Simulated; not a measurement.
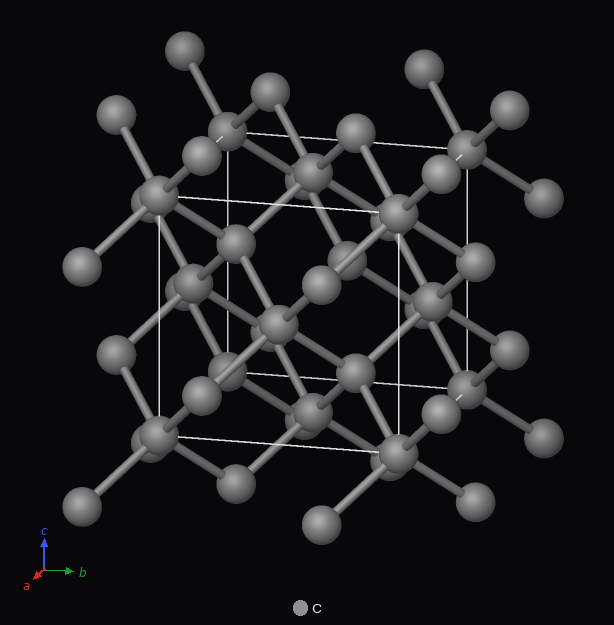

Figure: ball-and-stick view slightly off an axis. The frame is the conventional unit cell; atoms at its boundary are shown with their periodic copies. Neighbours across the faces are drawn wherever a bond reaches them.

C, space group Fd-3m (No. 227), a = 3.53 Å, b = 3.53 Å, c = 3.53 Å, α = 90.00°, β = 90.00°, γ = 90.00°.

Computational set-up: DFT PBEsol, scalar-relativistic, plane waves, PAW, an energy cutoff of 420 eV, k-points about 0.26 Å⁻¹ apart, no spin polarisation.

What does the calculation say: metal or gapped?

An insulator at this level, with a gap of 4.11 eV on the k-mesh (the true edges may lie between mesh points, so the gap can be somewhat smaller).

What is the optical dielectric constant?

ε∞ averages 5.8.

The cell started as a structure as deposited in the Crystallography Open Database. Earlier steps of the study may have refined or changed the cell and positions. The program was used for an electronic-structure calculation on it.

The PBEsol phonon run behind this needed 20 s (wall time) on one thread of Intel Xeon Platinum 8488C (Sapphire Rapids), with a peak memory of 0.52 GiB. Command: `dft run input.yaml --threads 1 --pin off --max-ram 3072MiB --backend cpu --events-out ev --progress --plain --runs-dir out`. The host was shared, and the program was a development build.
